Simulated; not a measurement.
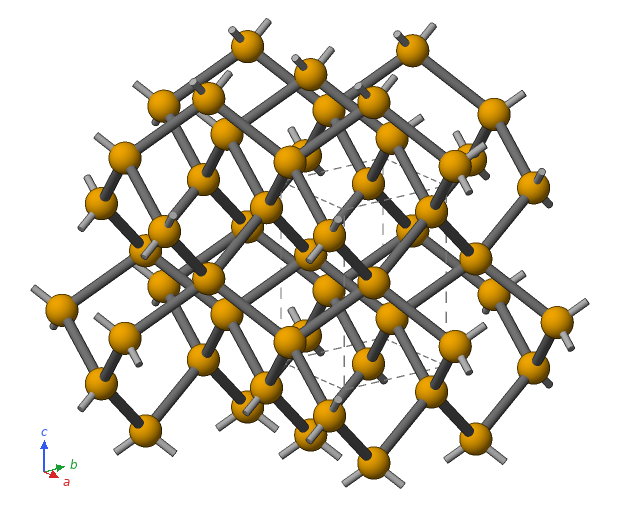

A cut-out of a periodic net derived from a crystal structure. Nodes are coloured by topological kind. Short stubs are edges that leave the cut-out.

**Describe the net.**

A uninodal 4-connected, three-periodic net. It is the qtz net, known from quartz.

**Give point symbol and coordination sequence.**

6⁴·8², sequence 4, 12, 30, 52, 80.

Origin of the net. The compound is SiO₂ (space group P3_221, No. 154), taken as a calculation's input that goes back to an entry of the Crystallography Open Database (an earlier step may have relaxed or displaced it). Bonds are taken as O–Si below 1.8 Å. Simplification: prune 0- and 1-connected atoms, fold 2-connected ones into links. Si is a 4-connected node. O becomes part of the edges.

Cost: the PBEsol single point behind this (9 atoms in its input) took 4.3 s of wall time on 2 threads of Arm Neoverse V1, with a peak memory of 0.35 GiB. The host was shared, so the time is rough. The program was a development build.
